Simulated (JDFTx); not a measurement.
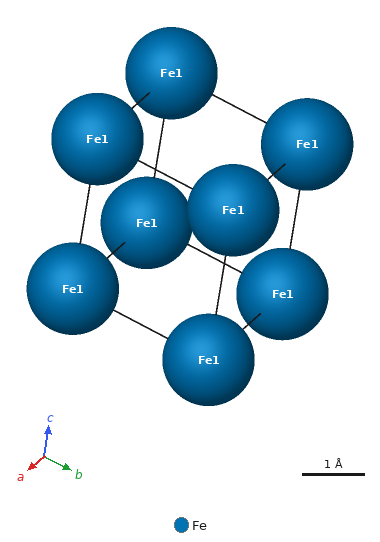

Fig. 1: The structure (spheres-only view of the cell of the calculation, seen at an oblique angle; atoms are numbered from 1 in the order of the input). An atom can appear more than once, as a periodic image.

Density-of-states run of Fe

System: Fe (Im-3m, 1 atom in the cell).
Method: Kohn-Sham DFT of a periodic cell, PBE, DFT+U, PseudoDojo-SR-PBE-0.5-standard, spin-polarised (JDFTx 1.7.0 (patched build)).

The structure derives from an entry of the Crystallography Open Database.

### Input
```
lattice \
   -1.4430000000     1.4430000000     1.4430000000 \
    1.4430000000    -1.4430000000     1.4430000000 \
    1.4430000000     1.4430000000    -1.4430000000
latt-scale 1.889726124626 1.889726124626 1.889726124626
coords-type Lattice
ion Fe     0.0000000000     0.0000000000     0.0000000000 1

ion-species pseudo/Fe.upf
elec-cutoff 45
elec-ex-corr gga-PBE
kpoint-folding 13 13 13
elec-smearing Fermi 0.0018374661
elec-n-bands 15
spintype z-spin
initial-magnetic-moments Fe 3
elec-initial-magnetization 3 no
add-U Fe d 0.110248
electronic-SCF nIterations 100 energyDiffThreshold 1e-08
electronic-minimize nIterations 30 energyDiffThreshold 1e-7
converge-empty-states yes
forces-output-coords Cartesian
density-of-states Esigma 0.004 \
  Total \
  OrthoOrbital Fe 1 1s \
  OrthoOrbital Fe 1 2s \
  OrthoOrbital Fe 1 p \
  OrthoOrbital Fe 1 d

dump-name run.$VAR
dump End Ecomponents EigStats BandEigs Kpoints Forces Stress DOS ElecDensity Dtot
```

Command:
```bash
jdftx -c 1 -i Fe.in -o Fe.out
```

### Output
```
*************** JDFTx 1.7.0 (patched build) ***************

Input parsed successfully to the following command list (including defaults):
[... the input with its defaults ...]

---------- Setting up symmetries ----------

Found 48 point-group symmetries of the bravais lattice
Found 48 space-group symmetries with basis
Applied RMS atom displacement 0 bohrs to make symmetries exact.

---------- Initializing the Grid ----------
R =
[     -2.72687      2.72687      2.72687  ]
[      2.72687     -2.72687      2.72687  ]
[      2.72687      2.72687     -2.72687  ]
unit cell volume = 81.1065
G =
[ 3.32716e-17    1.15209    1.15209  ]
[    1.15209 3.32716e-17    1.15209  ]
[    1.15209    1.15209 3.32716e-17  ]
Minimum fftbox size, Smin = [  32  32  32  ]
Chosen fftbox size, S = [  32  32  32  ]

---------- Exchange Correlation functional ----------
Initalized PBE GGA exchange.
Initalized PBE GGA correlation.

---------- Setting up pseudopotentials ----------
Width of ionic core gaussian charges (only for fluid interactions / plotting) set to 0

Reading pseudopotential file 'pseudo/Fe.upf':
  'Fe' pseudopotential, 'PBE' functional
  Generated using ONCVPSP code by D. R. Hamann
  16 valence electrons, 4 orbitals, 6 projectors, 1001 radial grid points, with lMax = 2
    3S    l: 0   occupation:  2.0   eigenvalue: -3.455091
    3P    l: 1   occupation:  6.0   eigenvalue: -2.206534
    3D    l: 2   occupation:  6.0   eigenvalue: -0.275801
    4S    l: 0   occupation:  2.0   eigenvalue: -0.194482
  Core radius for overlap checks: 1.56 bohrs.

Initialized 1 species with 1 total atoms.

Folded 1 k-points by 13x13x13 to 2197 k-points.

---------- Setting up k-points, bands, fillings ----------
Reduced to 84 k-points under symmetry.
Computing the number of bands and number of electrons
Calculating initial fillings.
nElectrons:  16.000000   nBands: 15   nStates: 168

----- Setting up reduced wavefunction bases (one per k-point) -----
average nbasis = 1169.356 , ideal nbasis = 1169.414

----- Initializing Supercell corresponding to k-point mesh -----
Lattice vector linear combinations in supercell:
[  13   0   0  ]
[   0  13   0  ]
[   0   0  13  ]
Supercell lattice vectors:
[  -35.4494  35.4494  35.4494  ]
[  35.4494  -35.4494  35.4494  ]
[  35.4494  35.4494  -35.4494  ]

---------- Setting up ewald sum ----------
Optimum gaussian width for ewald sums = 1.702602 bohr.
Real space sum over 2197 unit cells with max indices [  6  6  6  ]
Reciprocal space sum over 2197 terms with max indices [  6  6  6  ]

---------- Allocating electronic variables ----------
Initializing wave functions:  linear combination of atomic orbitals
Note: number of bands (15) exceeds available atomic orbitals (10)
Fe (M=3) pseudo-atom majority spin occupations:   s ( 1 0.5 )  p ( 3 )  d ( 5 )
Fe (M=3) pseudo-atom minority spin occupations:   s ( 1 0 )  p ( 3 )  d ( 2.5 )
	FillingsUpdate:  mu: +1.211983415  nElectrons: 16.000000  magneticMoment: [ Abs: 2.00006  Tot: +2.00000 ]
LCAOMinimize: Iter:   0  F: -120.5288899060310683  |grad|_K:  7.722e-03  alpha:  1.000e+00
	FillingsUpdate:  mu: +0.906087883  nElectrons: 16.000000  magneticMoment: [ Abs: 2.38310  Tot: +2.36938 ]
LCAOMinimize: Iter:   1  F: -121.5569203963287208  |grad|_K:  6.121e-03  alpha:  2.939e-01  linmin: -2.304e-01  cgtest:  5.461e-01
	FillingsUpdate:  mu: +0.604063687  nElectrons: 16.000000  magneticMoment: [ Abs: 2.52089  Tot: +2.45979 ]
[... 20 lines of inner loops ...]
LCAOMinimize: Iter:   9  F: -121.8657437778433490  |grad|_K:  2.328e-06  alpha:  4.770e-01  linmin: -9.057e-04  cgtest: -2.788e-02
	FillingsUpdate:  mu: +0.641780936  nElectrons: 16.000000  magneticMoment: [ Abs: 2.88851  Tot: +2.64927 ]
LCAOMinimize: Iter:  10  F: -121.8657439200080432  |grad|_K:  5.337e-07  alpha:  1.406e+00  linmin:  1.195e-02  cgtest: -9.420e-02
LCAOMinimize: Converged (|Delta F|<1.000000e-06 for 2 iters).

-------- Electronic minimization -----------
Will mix electronic density at each iteration.
	FillingsUpdate:  mu: +0.641780936  nElectrons: 16.000000  magneticMoment: [ Abs: 2.88851  Tot: +2.64927 ]
	FillingsUpdate:  mu: +0.640150134  nElectrons: 16.000000  magneticMoment: [ Abs: 2.88851  Tot: +2.64927 ]
SCF: Cycle:  0   F: -121.872191348833326   dF: -6.447e-03   |Residual|: 2.601e-02   |deigs|: 3.494e-01
	FillingsUpdate:  mu: +0.636847400  nElectrons: 16.000000  magneticMoment: [ Abs: 2.90641  Tot: +2.65011 ]
SCF: Cycle:  1   F: -121.872460519425346   dF: -2.692e-04   |Residual|: 1.238e-02   |deigs|: 8.815e-03
	FillingsUpdate:  mu: +0.637705174  nElectrons: 16.000000  magneticMoment: [ Abs: 2.90814  Tot: +2.64942 ]
SCF: Cycle:  2   F: -121.872491716112449   dF: -3.120e-05   |Residual|: 6.753e-03   |deigs|: 1.380e-03
	FillingsUpdate:  mu: +0.637786006  nElectrons: 16.000000  magneticMoment: [ Abs: 2.91269  Tot: +2.64930 ]
SCF: Cycle:  3   F: -121.872493584142077   dF: -1.868e-06   |Residual|: 3.095e-03   |deigs|: 3.039e-04
	FillingsUpdate:  mu: +0.637690408  nElectrons: 16.000000  magneticMoment: [ Abs: 2.91196  Tot: +2.64926 ]
SCF: Cycle:  4   F: -121.872494075526987   dF: -4.914e-07   |Residual|: 1.560e-03   |deigs|: 1.639e-04
	FillingsUpdate:  mu: +0.637694653  nElectrons: 16.000000  magneticMoment: [ Abs: 2.91096  Tot: +2.64920 ]
SCF: Cycle:  5   F: -121.872494251387948   dF: -1.759e-07   |Residual|: 8.697e-04   |deigs|: 1.345e-04
	FillingsUpdate:  mu: +0.637659855  nElectrons: 16.000000  magneticMoment: [ Abs: 2.91078  Tot: +2.64920 ]
SCF: Cycle:  6   F: -121.872494295622957   dF: -4.424e-08   |Residual|: 2.615e-04   |deigs|: 9.816e-05
	FillingsUpdate:  mu: +0.637656271  nElectrons: 16.000000  magneticMoment: [ Abs: 2.91078  Tot: +2.64916 ]
SCF: Cycle:  7   F: -121.872494299770381   dF: -4.147e-09   |Residual|: 8.032e-05   |deigs|: 7.534e-05
	FillingsUpdate:  mu: +0.637655546  nElectrons: 16.000000  magneticMoment: [ Abs: 2.91071  Tot: +2.64916 ]
SCF: Cycle:  8   F: -121.872494300443265   dF: -6.729e-10   |Residual|: 3.046e-05   |deigs|: 6.951e-05
SCF: Converged (|Delta E|<1.000000e-08 for 2 iters).

Setting wave functions to eigenvectors of Hamiltonian
Converging empty states (this may take a while): |deigs|: 5.371e-04

# Stress tensor in Cartesian coordinates [Eh/a0^3]:
[ -0.000132435            0            0  ]
[            0 -0.000132435            0  ]
[            0            0 -0.000132435  ]

# Ionic positions in lattice coordinates:
ion Fe   0.000000000000000   0.000000000000000   0.000000000000000 1

# Forces in Cartesian coordinates:
force Fe   0.000000000000000   0.000000000000000  -0.000000000000000 1

# Energy components:
   Eewald =      -85.4131406962455060
       EH =       31.6850137669507603
     Eloc =     -104.4885021830016569
      Enl =       -6.9381577781409742
      Exc =      -17.8157825092036610
 Exc_core =        3.3935472162001989
       KE =       57.6346719109552481
        U =        0.0701351633965066
-------------------------------------
     Etot =     -121.8722151090890975
       TS =        0.0002791913541628
-------------------------------------
        F =     -121.8724943004432646

IonicMinimize: Iter:   0  F: -121.872494300443265  |grad|_K:  0.000e+00
IonicMinimize: Converged (|grad|_K<1.000000e-04).

#--- Lowdin population analysis ---
# oxidation-state Fe +0.233
# magnetic-moments Fe +2.782

Dumping 'run.eigStats' ...
	eMin: -2.593734 at state 0 ( [ +0.000000 +0.000000 +0.000000 ] spin 1 )
	HOMO: +0.637488 at state 118 ( [ +0.076923 +0.230769 -0.230769 ] spin -1 )
	mu  : +0.637656
	LUMO: +0.637684 at state 143 ( [ +0.153846 +0.384615 -0.307692 ] spin -1 )
	eMax: +1.972396 at state 66 ( [ +0.230769 +0.230769 +0.230769 ] spin 1 )
	HOMO-LUMO gap: +0.000196
	Optical gap  : +0.002877 at state 119 ( [ +0.076923 +0.230769 -0.153846 ] spin -1 )

WARNING: weighted densities of states are not symmetrized: those that the symmetries change (such as of
a px orbital, of one of several like atoms, of a slice or a sphere) need 'symmetries none'.
Done!
```

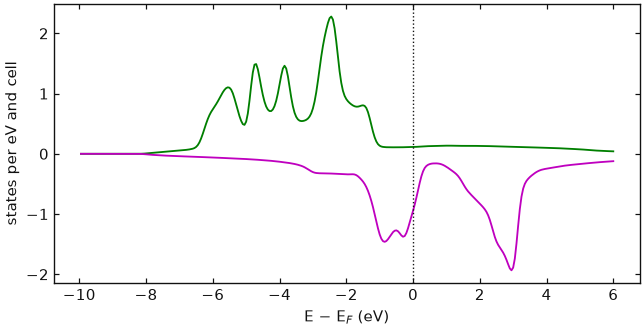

Fig. 2: Density of states from the levels on the mesh of the run, whose fine structure reflects that mesh, with energies from the Fermi level of the run (spin down drawn downwards). At the top of the window the curve may fall because the computed bands end.

### Key numbers

| quantity | value |
| --- | --- |
| outcome | converged |
| space group (tolerance 0.01 Å) | Im-3m (229) |
| electrons treated | 16 |
| free energy | −3316.3195 eV |
| Fermi energy | 17.351 eV |
| gap on the k-point mesh | none (metallic) |
| net moment of the cell | 2.65 μB |
| integrated absolute moment | 2.91 μB |
| pressure | 3.90 GPa |
| largest force (length of the vector) | under 0.001 eV/Å |
| hardware | 1 thread of Arm Neoverse V1, 24 GiB of memory available, shared host |
| wall time | 95 s |
| peak memory | 0.14 GiB |
